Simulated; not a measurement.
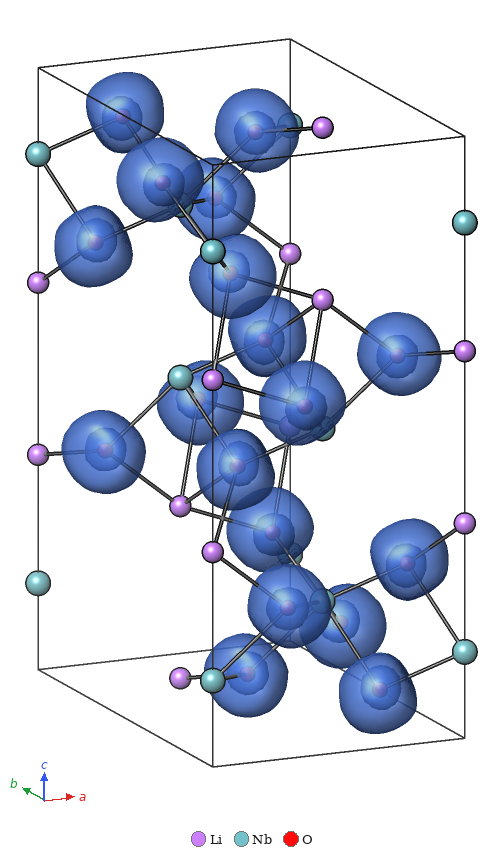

Figure. LiNbO$_{3}$. Isosurface of the ELF at 0.75 (blue), seen at an oblique angle. Only the valence region is drawn (cores and ρ < 0.01 e/Å³ removed). Sticks mark near contacts.

Space group R-3; a cell that goes back to a database of computed crystals (as listed there, or changed since), not necessarily the ambient phase; started from the database structure prototype, which need not be the ambient phase.

Theory: DFT, r2SCAN+rVV10, plane waves, PAW.

Question: Identify the bonds, lone pairs and shells in this picture.

Answer: The ELF exceeds this value in 18 regions wrapped around O (the valence shell of each), counted in one cell of 30 atoms. Any copies at cell faces, edges or corners count once.

Values along some short contacts:
Nb–O (1.88 Å): the ELF peaks at about 0.80 in the valence shell of O, 0.6 Å from its nucleus, and drops to about 0.30 between the two atoms (no shared electron pair shows on this line). Li–O (2.12 Å): the ELF peaks at about 0.85 in the valence shell of O, 0.6 Å from its nucleus, and falls to about 0 next to Li: a closed-shell, largely ionic contact.

Question: Does the calculation give a band gap?

Answer: It is gapped, with a Kohn–Sham gap of 4.4 eV at the computed k-points, an upper bound to the gap of this method.

Timing: the r2SCAN+rVV10 single point behind this (10 atoms in its input) took 21 s of wall time on 4 threads of AMD EPYC 7571, with a peak memory of 1.1 GiB. Launch command: `dft run input.yaml --threads 4 --pin off --max-ram 4608MiB --backend cpu --events-out ev --progress --plain --runs-dir out`. The host was shared, so the time is rough. The program was a development build.
